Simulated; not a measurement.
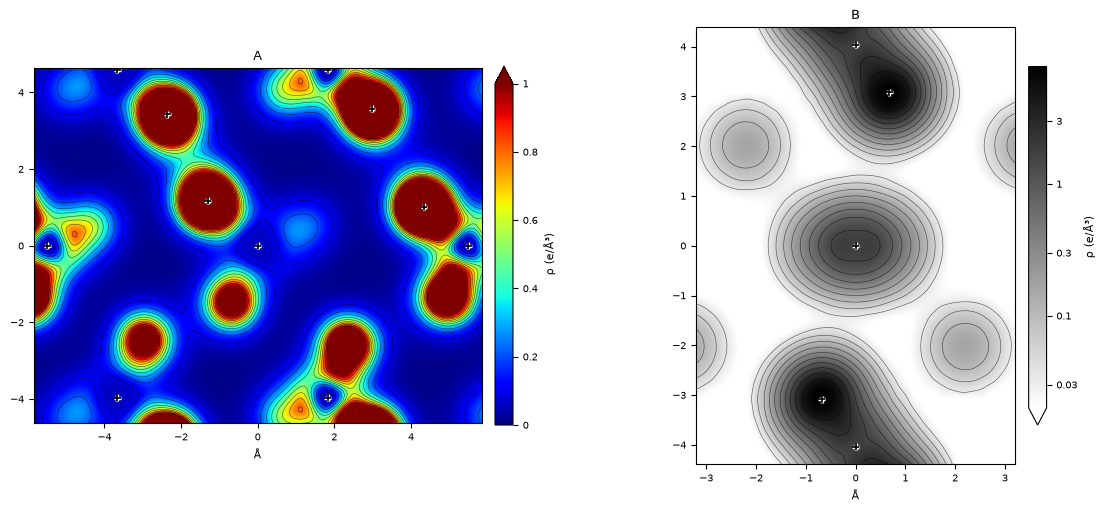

The valence electron density of 2 systems, each on a plane through atoms (crosses mark nuclei in the plane).

Level of theory: DFT PBE+D3(BJ), scalar-relativistic, plane waves, PAW.

System 1: AlPO₄, the (110) plane of the conventional cell. Space group P3₂21.

```
Al P O
1.0
     4.94504    0.00000    0.00000
    -2.47252    4.28253    0.00000
     0.00000    0.00000   10.98852
Al P O
3 3 12
Direct
  0.46319 0.00000 0.16667
  0.00000 0.46319 0.83333
  0.53681 0.53681 0.50000
  0.46297 0.00000 0.66667
  0.00000 0.46297 0.33333
  0.53703 0.53703 0.00000
  0.41327 0.29796 0.10492
  0.29796 0.41327 0.89508
  0.70204 0.11530 0.77159
  0.58673 0.88470 0.56175
  0.88470 0.58673 0.43825
  0.11530 0.70204 0.22841
  0.41139 0.26374 0.61909
  0.26374 0.41139 0.38091
  0.73626 0.14765 0.28575
  0.58861 0.85235 0.04758
  0.85235 0.58861 0.95242
  0.14765 0.73626 0.71425
```

System 2: CO₂, the (110) plane of the conventional cell. Space group Pa-3.

```cif
data_structure
_symmetry_space_group_name_H-M 'P 1'
_symmetry_Int_Tables_number 1
_cell_length_a 5.7132
_cell_length_b 5.7132
_cell_length_c 5.7132
_cell_angle_alpha 90.000
_cell_angle_beta 90.000
_cell_angle_gamma 90.000
_cell_volume 186.48
loop_
_atom_site_label
_atom_site_type_symbol
_atom_site_fract_x
_atom_site_fract_y
_atom_site_fract_z
_atom_site_occupancy
C1 C 0.00000 0.00000 0.00000 1
C2 C 0.50000 0.00000 0.50000 1
C3 C 0.50000 0.50000 0.00000 1
C4 C 0.00000 0.50000 0.50000 1
O1 O 0.11812 0.11812 0.11812 1
O2 O 0.38188 0.88188 0.61812 1
O3 O 0.61812 0.38188 0.88188 1
O4 O 0.88188 0.61812 0.38188 1
O5 O 0.88188 0.88188 0.88188 1
O6 O 0.61812 0.11812 0.38188 1
O7 O 0.38188 0.61812 0.11812 1
O8 O 0.11812 0.38188 0.61812 1
```

Match each panel to its system.

Panel A is system 1, AlPO₄: the plane holds Al, P and O. P–O (1.54 Å): the density is about 1.7 e/Å³ at the midpoint. Panel B is system 2, CO₂: the plane holds C and O. C–O (1.17 Å): ρ is about 3.6 e/Å³ halfway.

Run times: of two timed runs behind this (PBE+D3(BJ) cell relaxation; inputs of 12 to 18 atoms), the shorter took 13 s of wall time and the longer 62 s, on 4 to 8 threads of Arm Neoverse N1 or Arm Neoverse V1. Launch command of the longer: `dft run input.yaml --threads 8 --pin off --max-ram 22528MiB --backend cpu --events-out ev --progress --plain --runs-dir out`. The hosts were shared with other jobs. The program was a development build.
